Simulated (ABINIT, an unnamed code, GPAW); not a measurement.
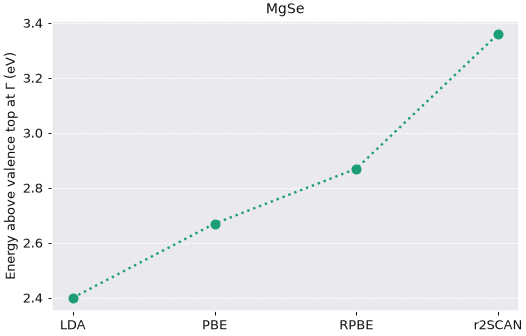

Lowest conduction level at Γ, counted from the valence-band top at Γ, by several methods on one cell of zincblende MgSe, space group F-43m (No. 216), 2 atoms in the primitive cell; cubic a = 5.938 Å. All runs are without spin-orbit coupling and carry no moments.

```csv
method,program,Γ (eV)
LDA,ABINIT,2.40
PBE,ABINIT,2.67
RPBE,unnamed-code LAPW,2.87
r2SCAN,ABINIT,3.36
```

> One method is left out: G0W0@PBE. Predict its row. It was run as: PBE, GPAW PAW data sets (gpaw-data 1.2.1), 4×4×4 k mesh, 600 eV cutoff, Fermi-Dirac smearing of 0.001 eV (GPAW 26.7.0), G0W0 with response cutoff 200 eV, frequency model plasmon pole and response bands 336, extrapolated in the response cutoff.

It starts from PBE, whose row gives 2.67 eV at Γ in another program. G0W0@PBE gives 4.23 eV at Γ, which is +1.56 eV from PBE at Γ.

> How do the methods rank at Γ?

From low to high: LDA 2.40, PBE 2.67, RPBE 2.87, r2SCAN 3.36, G0W0@PBE 4.23 eV.

Settings. LDA: JTH PAW LDA v2.0, 8×8×8 k mesh, 517 eV cutoff, Fermi-Dirac smearing of 0.05 eV (ABINIT 10.8.3 (patched build)). PBE: JTH PAW PBE v2.0, 8×8×8 k mesh, 517 eV cutoff, Fermi-Dirac smearing of 0.05 eV (ABINIT 10.8.3 (patched build)). RPBE: all-electron LAPW, 8×8×8 k mesh, Gaussian smearing of 0.1 eV (unnamed code). r2SCAN: JTH PAW PBE v2.0, 8×8×8 k mesh, 626 eV cutoff, Fermi-Dirac smearing of 0.05 eV (ABINIT).

These are five of the 8 methods that were run on this cell. The runs come from different programs and meshes, which adds differences of its own. Spin-orbit coupling is left out, which matters for Se. The usual form of MgSe is rocksalt. LDA, GGA and most meta-GGA functionals understate gaps. r2SCAN: the PAW data sets were made with another functional. G0W0@PBE: the k mesh is coarse, so the values aren't converged. G0W0@PBE: the quasiparticle gap is taken among the few k points that were corrected. G0W0@PBE: the long-wavelength limit can be off by a per cent or two.

Wall-clock with 2 atoms in the input: RPBE single point in the unnamed code, 9 s, on one thread. The hosts were shared, and the unnamed code was a development build.
